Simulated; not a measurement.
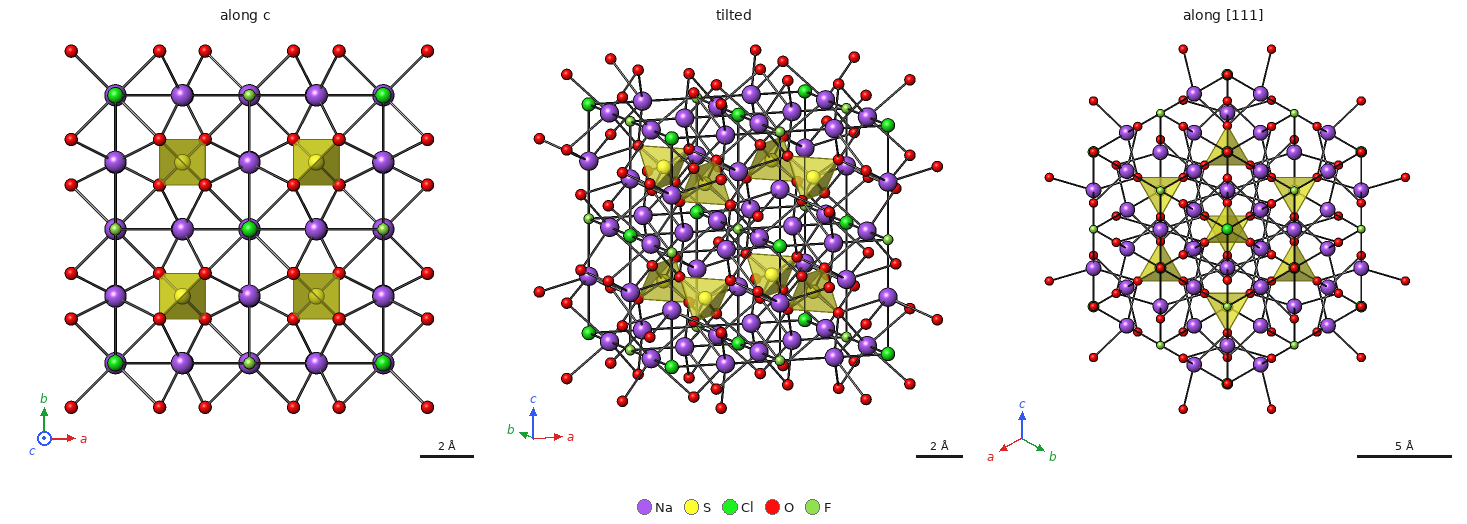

Polyhedral drawing of the structure, looking along the c axis, slightly off an axis and along [111]. Lines trace the edges of the conventional unit cell. Some neighbours outside the box are added.

Lattice: a = 10.150 Å, b = 10.150 Å, c = 10.150 Å, α = 90.00°, β = 90.00°, γ = 90.00°.

Treated as bonds: Cl–Na up to 3.18 Å, F–Na up to 2.90 Å, Na–O up to 3.02 Å, O–S up to 1.98 Å (cut-off distances).

The composition is Na$_{6}$S$_{2}$ClO$_{8}$F.

What kind of lattice is this?

Answer. Face-centred cubic.

To which atoms is each F bonded?

Answer. Each F has six Na in an octahedral arrangement at about 2.6 Å.

What is the topology of the bonding, in broad terms?

Answer. With all bonds counted the structure is a three-dimensional framework. Leaving out the bonds to Na, what remains is separate SO4 groups.

Which coordination polyhedra are shown, and how do they join?

Answer. The polyhedra are SO4 tetrahedra; they share no atoms with one another.

The initial geometry was a structure as deposited in the Crystallography Open Database. The atoms were relaxed in a fixed cell with DFT, PBE, plane-wave PAW, scalar-relativistic.

The run behind this (18 atoms in its input) took 52 s of wall time on one thread of Arm Neoverse V1. Command: `dft run input.yaml --threads 1 --pin off --max-ram 2560MiB --backend cpu --events-out ev --progress --plain --runs-dir out`. The host was shared with other jobs. The program was a development build.
